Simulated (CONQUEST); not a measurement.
**Run report: WO₃, single-point calculation at one volume of an equation of state**

System: WO₃ (Pm-3m, 4 atoms in the cell).
Method: Kohn-Sham DFT of a periodic cell, PBEsol, PseudoDojo NC PBEsol, no spin polarisation (CONQUEST 1.3).

The structure derives from a Materials Project entry. It belongs to a series of runs on one base structure; here: volume scaled by 1.04.

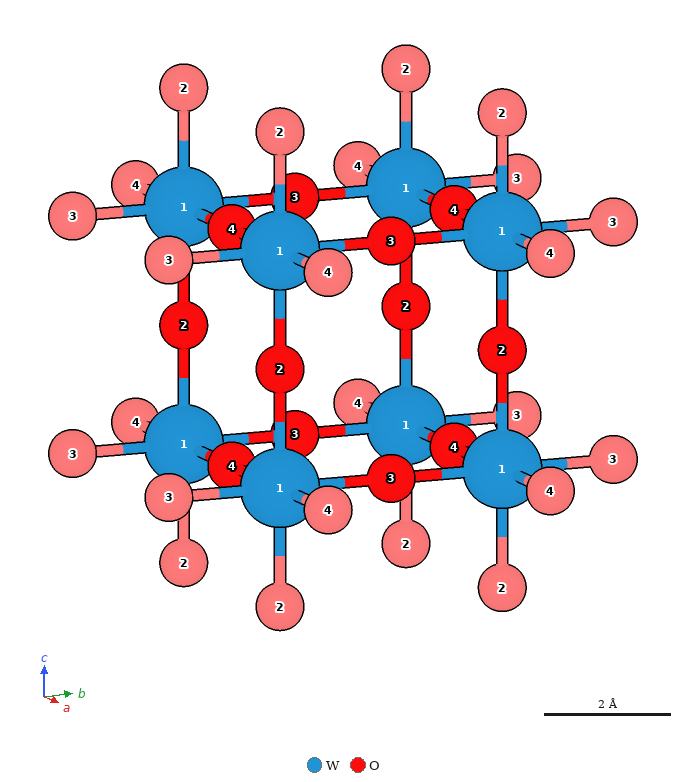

Fig. 1: The structure (ball-and-stick view of the cell of the calculation, seen slightly off an axis; neighbours outside the cell are drawn fainter; atoms are numbered from 1 in the order of the input). Near neighbours in the crystal (not all of them lie inside the picture): W has 6 O at 1.93 Å; O has 2 W at 1.93 Å.

### The input
```
IO.Title WO3
IO.Coordinates coords.dat
IO.FractionalAtomicCoords T
IO.Iprint 2
IO.Iprint_init 1
General.NumberOfSpecies 2
General.PseudopotentialType hamann
AtomMove.TypeOfRun static
AtomMove.FullStress T
Grid.PointsAlongX 40
Grid.PointsAlongY 40
Grid.PointsAlongZ 40
DM.SolutionMethod diagon
Diag.MPMesh T
Diag.GammaCentred T
Diag.MPMeshX 7
Diag.MPMeshY 7
Diag.MPMeshZ 7
Diag.kT 0.00183747
minE.SCTolerance 1e-6
SC.MaxIters 100
IO.AtomChargeOutput T
%block ChemicalSpeciesLabel
1 183.850 W
2 16.000 O
%endblock
```

Run on 1 thread of Intel Xeon @ 2.50GHz (Skylake/Cascade Lake), 32 GiB of memory available, shared host.

Launched with:
```bash
OMP_NUM_THREADS=1 Conquest
```

### Output
```
Simulation cell dimensions:     7.2873 a0 x     7.2873 a0 x     7.2873 a0

      Atomic coordinates (a0)
         Atom         X         Y         Z  Species
            1    0.0000    0.0000    0.0000        1
            2    0.0000    0.0000    3.6437        2
            3    0.0000    3.6437    0.0000        2
            4    3.6437    0.0000    0.0000        2

         Monkhorst-Pack mesh:   7 x   7 x   7 gamma-centred
        This calculation includes non-local pseudopotentials,
         with a maximum core radius of      7.87260436

    Job title: WO3
    Job to be run: static calculation

    Ground state search:
      Support functions represented with PAO basis
      1:1 PAO to SF mapping
      Non-spin-polarised electrons
      Solving for the K matrix using diagonalisation
      Using Fermi-Dirac smearing

    Integration grid size:     40 x   40 x   40

    Integration grid spacing:  0.182 a0 x 0.182 a0 x 0.182 a0

    Number of species:  2
    --------------------------------------------------------
    |   #  mass (au)  Charge (e)  SF Rad (a0)  NSF  Label  |
    --------------------------------------------------------
    |   1    183.850      14.000        8.198   19  W      |
    |   2     16.000       6.000        5.101   13  O      |
    --------------------------------------------------------
          SCF tolerance:                 0.00000100
          SCF iterations:               100

    LibXC version:  6. 2. 2
    Using the GGA functional Perdew, Burke & Ernzerhof SOL
    Using the GGA functional Perdew, Burke & Ernzerhof SOL

           radial cut-off to be used is taken to be max PAO cut-off radius for this species:    7.872604

           greatest ang. mom. for making density from PAOs:  2

           radial cut-off to be used is taken to be max PAO cut-off radius for this species:    4.856058

           greatest ang. mom. for making density from PAOs:  2
    Minimum blocs/proc is     1000. Maximum blocs/proc is     1000
    set_atom_dens: In set_atomic_density, electrons :      32.000000000000
 matrix_size & matrix_size_padH =           58          58

    Screened ion int: energy:     -92.794234392383 Ha

    new_SC_potl: Starting.  Tolerance:  0.10000E-05

    PulayMixSC: Starting Pulay mixing, A_up =  0.500 A_dn =  0.500
    PulayMixSC: Spin non-polarised calculation.
          Harris-Foulkes Energy            :      -125.488620583453908 Ha
          (TS=0 as O(N) or entropic contribution is negligible)
          DFT Total Energy                 :      -124.795327161456484 Ha
          Total number of electrons        :        31.999999999999982
    PulayMixSC: Pulay iteration     1 residual:              0.11794E-01
          Harris-Foulkes Energy            :      -125.468915641996361 Ha
          GroundState Energy (E-(1/2)TS)   :      -125.469411680143011 Ha
          Free Energy (E-TS)               :      -125.469907718289662 Ha
          DFT Total Energy                 :      -124.461157702586192 Ha
          Total number of electrons        :        32.000005645778948
    PulayMixSC: Pulay iteration     2 residual:              0.14443E-01
          Harris-Foulkes Energy            :      -125.290221855928976 Ha
          GroundState Energy (E-(1/2)TS)   :      -125.290221864997292 Ha
          Free Energy (E-TS)               :      -125.290221874065608 Ha
          DFT Total Energy                 :      -125.260390096222977 Ha
          Total number of electrons        :        32.000010929975090
    PulayMixSC: Pulay iteration     3 residual:              0.22844E-02
          Harris-Foulkes Energy            :      -125.282406192463782 Ha
          GroundState Energy (E-(1/2)TS)   :      -125.282435885015644 Ha
          Free Energy (E-TS)               :      -125.282465577567507 Ha
          DFT Total Energy                 :      -125.281900603838295 Ha
          Total number of electrons        :        32.000014995338930
    PulayMixSC: Pulay iteration     4 residual:              0.71542E-03
          Harris-Foulkes Energy            :      -125.282178783976917 Ha
          GroundState Energy (E-(1/2)TS)   :      -125.282277440396058 Ha
          Free Energy (E-TS)               :      -125.282376096815184 Ha
          DFT Total Energy                 :      -125.281394646729254 Ha
          Total number of electrons        :        32.000021228415392
    PulayMixSC: Pulay iteration     5 residual:              0.33080E-03
          Harris-Foulkes Energy            :      -125.282092609634134 Ha
          GroundState Energy (E-(1/2)TS)   :      -125.282141996528097 Ha
          Free Energy (E-TS)               :      -125.282191383422060 Ha
          DFT Total Energy                 :      -125.282089919761404 Ha
          Total number of electrons        :        32.000021865590639
    PulayMixSC: Pulay iteration     6 residual:              0.22400E-04
          Harris-Foulkes Energy            :      -125.282104566282854 Ha
          GroundState Energy (E-(1/2)TS)   :      -125.282148462817744 Ha
          Free Energy (E-TS)               :      -125.282192359352635 Ha
          DFT Total Energy                 :      -125.282098477617311 Ha
          Total number of electrons        :        32.000021680596227
    PulayMixSC: Pulay iteration     7 residual:              0.31189E-04
          Harris-Foulkes Energy            :      -125.282095965111139 Ha
          GroundState Energy (E-(1/2)TS)   :      -125.282143280970615 Ha
          Free Energy (E-TS)               :      -125.282190596830105 Ha
          DFT Total Energy                 :      -125.282095961730846 Ha
          Total number of electrons        :        32.000022809159930
    PulayMixSC: Pulay iteration     8 residual:              0.75223E-06
    PulayMixSC: Reached SCF tolerance of  0.75223E-06 after      8 iterations
      | Number of electrons      =        32.000023
      |* band energy as 2Tr[K.H] =       -29.030248837507916 Ha
      |  screened ion-ion energy =       -92.794234392382606 Ha
      |  Ha correction           =         0.116894934809649 Ha
      |  XC correction           =        -3.574478150585140 Ha
      | GS Energy as E-(1/2)TS   =      -125.282143280970615 Ha
      | Free Energy as E-TS      =      -125.282190596830105 Ha
      |* Harris-Foulkes energy   =      -125.282095965111139 Ha
      |* DFT total energy        =      -125.282095961730846 Ha
      |  estimated accuracy      =        -0.000000003380293 Ha

    force: Forces on atoms (Ha/a0)
    force:  Atom   X              Y              Z
    force:     1  -0.0000000000   0.0000000000  -0.0000000000
    force:     2  -0.0000000000  -0.0000000000  -0.0000000000
    force:     3  -0.0000000000  -0.0000000000   0.0000000000
    force:     4  -0.0000000000  -0.0000000000  -0.0000000000

    force: Maximum force :        0.00000000(Ha/a0) on atom         1 in z direction
    force: Force Residual:        0.00000000 Ha/a0
    force: Total stress:          3.61606806     0.00000000     0.00000000 GPa
                             0.00000000     3.61606806     0.00000000
                             0.00000000     0.00000000     3.61606806
    force: Average pressure:     -3.61606806 GPa

    force: Finished force
    get_E_and_F: Change in energy during last step of electronic optimisation:  0.86012E-05

    BIBLIOGRAPHY: Please consider citing the following references in the conquest.bib file

    CONQUEST:         Bowler2002pt, Miyazaki2004, Nakata2020
    Basis:            Bowler2019
    DM:               Bowler:2006xr
    Pseudopotentials: Hamann2013, Bowler2019
    XC references from LibXC:
```

### File coords.dat
```
    7.2873359923     0.0000000000     0.0000000000
    0.0000000000     7.2873359923     0.0000000000
    0.0000000000     0.0000000000     7.2873359923
4
  0.0000000000   0.0000000000   0.0000000000 1 T T T
  0.0000000000   0.0000000000   0.5000000000 2 T T T
  0.0000000000   0.5000000000   0.0000000000 2 T T T
  0.5000000000   0.0000000000   0.0000000000 2 T T T
```

### Key numbers

```csv
quantity,value
outcome,converged
space group (tolerance 0.01 Å),Pm-3m (221)
electrons treated,32
free energy,−3409.1021 eV
Fermi energy,−7.440 eV
gap on the k-point mesh,0.33 eV
pressure,−3.62 GPa
largest force (length of the vector),under 0.001 eV/Å
wall time,2.4 min
peak memory,0.48 GiB
```

### Notes

Spin–orbit coupling is left out, which matters for W.
